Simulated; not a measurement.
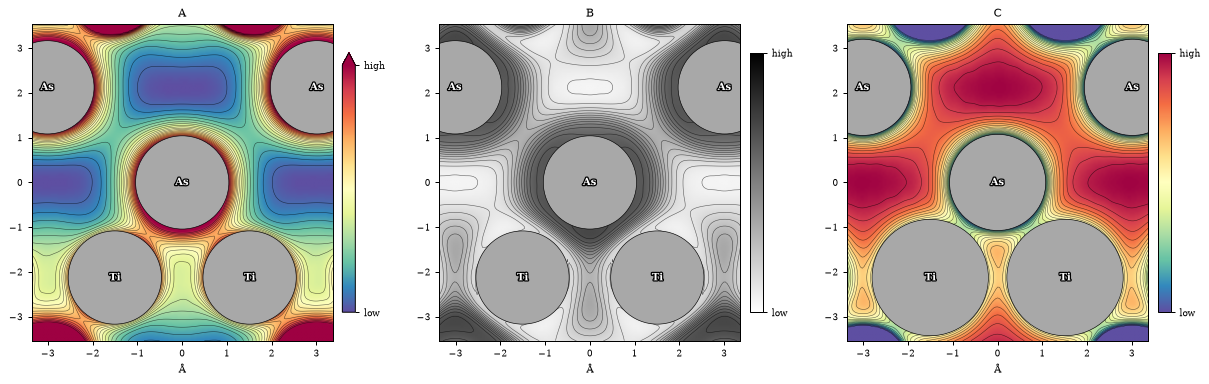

TiAs: 3 fields on the (110) plane of the conventional cell, with unlabelled colour scales. Grey discs cover the atomic cores.

Space group P6₃/mmc; a cell that goes back to a database of computed crystals (as listed there, or changed since), not necessarily the ambient phase; computed pressure about −7 GPa in this cell.

These are results of an electronic-structure code, Kohn-Sham DFT of a periodic cell, LDA, built-in PAW, not measurements.

### The panels show electron localisation function, electrostatic potential energy of an electron and valence pseudo-density in some order. Assign them.

Panel A: valence pseudo-density. Panel B: electron localisation function. Panel C: electrostatic potential energy of an electron (low next to the atoms, rising into the space between them). From the grid: Ti–As (2.60 Å): the density is about 0.35 e/Å³ at the midpoint; the ELF is about 0.45 at the midpoint.

The LDA single point behind this (4 atoms in its input) took 3.2 s of wall time on 2 threads of Arm Neoverse V1, with a peak memory of 0.37 GiB. The host was shared with other jobs. The program was a development build.
